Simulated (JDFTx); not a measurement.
**Energy of AlP along an even scaling of the cell**

System: AlP (F-43m, 2 atoms in the cell).
Method: Kohn-Sham DFT of a periodic cell, PBE, PseudoDojo-SR-PBE-0.5-standard, no spin polarisation (JDFTx 1.7.0 (patched build)).

The 7 runs differ only in the geometry, by an even scaling of the cell at fixed fractional positions. The structure derives from an entry of the Crystallography Open Database.

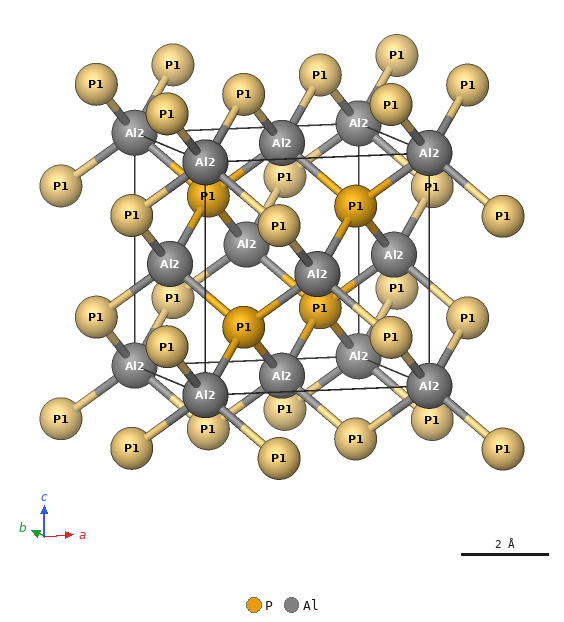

Figure 1. The structure of run 4 (ball-and-stick view of the cell 4 times as large as that of the calculation, set on its symmetry axes, seen slightly off an axis; neighbours outside the cell are drawn fainter; atoms are numbered from 1 in the order of the input).

### Input of run 4
```
lattice \
    0.0000000000     5.1504485527     5.1504485527 \
    5.1504485527     0.0000000000     5.1504485527 \
    5.1504485527     5.1504485527     0.0000000000
coords-type Lattice
ion P      0.7500000000     0.7500000000     0.7500000000 1
ion Al     0.0000000000     0.0000000000     0.0000000000 1

ion-species pseudo/P.upf
ion-species pseudo/Al.upf
elec-cutoff 22
elec-ex-corr gga-PBE
kpoint-folding 8 8 8
elec-smearing Fermi 0.0018374661
elec-n-bands 9
electronic-SCF nIterations 100 energyDiffThreshold 1e-08
electronic-minimize nIterations 30 energyDiffThreshold 1e-7
forces-output-coords Cartesian

dump-name run.$VAR
dump End Ecomponents EigStats BandEigs Kpoints Forces Stress ElecDensity Dtot KEdensity
```

Command:
```bash
jdftx -c 1 -i AlP.in -o AlP.out
```

Run 6 differs from it as follows:
```diff
-    0.0000000000     5.1504485527     5.1504485527 \
-    5.1504485527     0.0000000000     5.1504485527 \
-    5.1504485527     5.1504485527     0.0000000000
+    0.0000000000     5.2182253850     5.2182253850 \
+    5.2182253850     0.0000000000     5.2182253850 \
+    5.2182253850     5.2182253850     0.0000000000
```

### Results, with one run withheld

```csv
run,volume per atom (Å³),"free energy per atom, from the lowest run given (meV)",pressure (GPa),gap on the mesh (eV)
1,19.031,48.25,9.20,1.44
2,19.436,28.08,6.80,1.48
3,19.841,13.67,4.63,1.53
4,20.246,4.47,2.67,1.57
5,20.651,0.00,0.89,1.60
6,21.056,?,?,?
7,21.461,3.46,−2.17,1.68
```

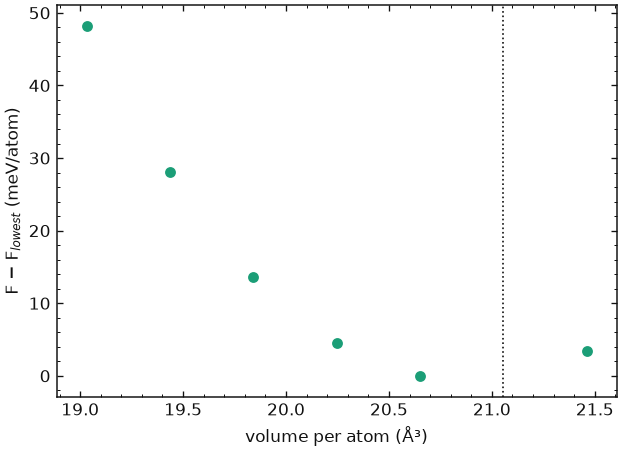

Figure 2. Free energy per atom of the runs given; the dotted line marks run 6.

Fit the runs given and predict run 6.

A cubic polynomial in V^(−2/3) (the Birch–Murnaghan form), fitted to the 6 runs given, misses them by under 0.01 meV per atom. With x = V^(−2/3) − 0.13534 Å⁻², it reads F = 7.5491 + 4768.6 x + 6.9686e+05 x² + 2.1829e+05 x³ (meV per atom). At run 6 it gives −0.21 meV per atom, and the run itself gives −0.20. The slope of the fit gives a pressure −dF/dV of −0.71 GPa there, and the run prints −0.71 GPa. The fit has its minimum at 20.872 Å³ per atom, where V d²F/dV² gives 82.5 GPa: the bulk modulus at this level, since symmetry fixes the shape and the positions. The gap on the mesh goes, without turning, from 1.44 eV in run 1 to 1.68 eV in run 7; run 6 has 1.64 eV. These are gaps of this functional on this mesh, which can miss the band edges; they aren't the measured gap.

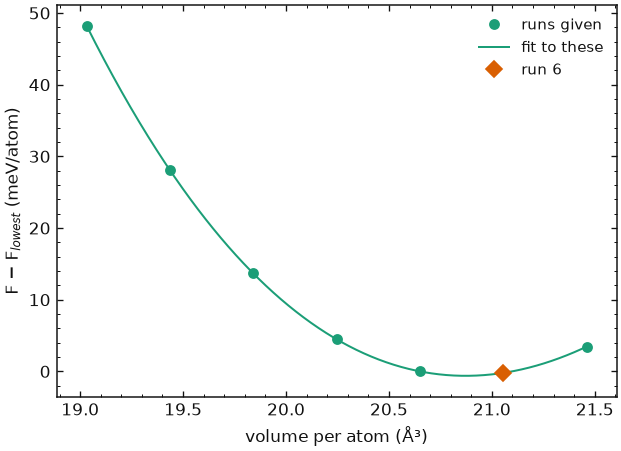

Figure 3. The fit and the withheld run.

### Some lines of the output (run 6)
```
[...]
unit cell volume = 284.183
     Etot =       -8.7449306028078517
        F =       -8.7449306028789024
	HOMO-LUMO gap: +0.060328
	Optical gap  : +0.110105 at state 0 ( [ +0.000000 +0.000000 +0.000000 ] spin 0 )
```

Notes: Points of doubt noted for this run: empty levels loose.

Cost: 7 timed runs behind this (PBE equation of state; inputs of 2 atoms) needed 18 to 23 s of wall time each (median 20 s), on one thread of Intel Xeon Platinum 8488C (Sapphire Rapids). The hosts were shared with other jobs, which can slow a run.
